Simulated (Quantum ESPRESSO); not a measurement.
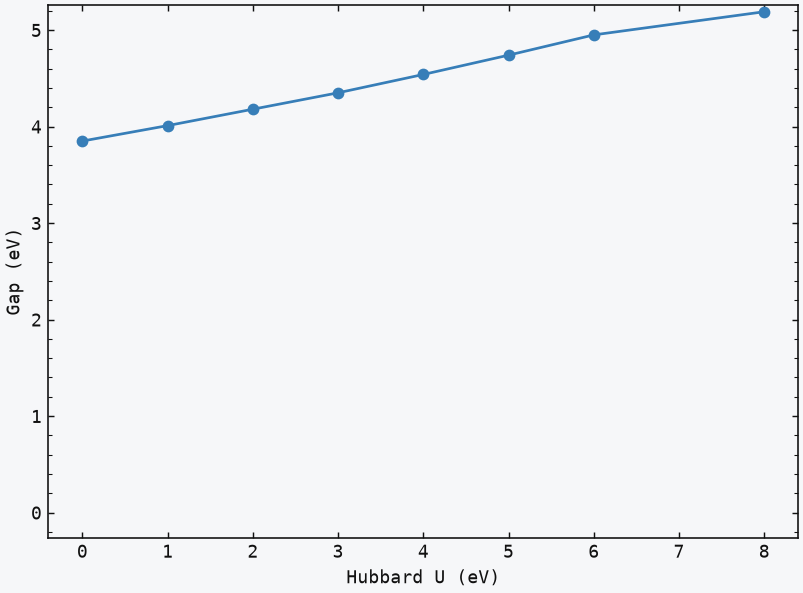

Band gap on the k mesh against U.

System: fluorite-type HfO₂, space group Fm-3m, 3 atoms in the primitive cell; cubic a = 5.115 Å. A Hubbard U on Hf d is varied. Quantum ESPRESSO; PBE, SSSP 1.3 efficiency PBE, no spin polarisation, no spin-orbit coupling, 9×9×9 k mesh, 816 eV cutoff, Fermi-Dirac smearing of 0.05 eV.

Question: What does U do to the gap?

Answer: The gap goes from 3.85 eV at U = 0 eV to 5.19 eV at U = 8 eV. It grows by about 0.17 eV for each eV of U.

| U (eV) | gap (eV) |
| --- | --- |
| 0 | 3.85 |
| 1 | 4.01 |
| 2 | 4.18 |
| 3 | 4.35 |
| 4 | 4.54 |
| 5 | 4.74 |
| 6 | 4.95 |
| 8 | 5.19 |

An odd mesh through Γ misses points on the zone boundary, where band edges often lie. Spin-orbit coupling is left out, which matters for Hf. The usual form of HfO2 is monoclinic (baddeleyite). LDA, GGA and most meta-GGA functionals understate gaps. The size of a U depends on the program's projectors, so values don't carry over to other programs.

Wall-clock times with 3 atoms in the input: PBE single point, 28 s; PBE+U single point (7 runs), 34 to 36 s each. They ran on one thread of Arm Neoverse V1. Each time covers all that its run computed. The hosts were shared with other jobs, which can slow a run. The version of Quantum ESPRESSO was 7.5.
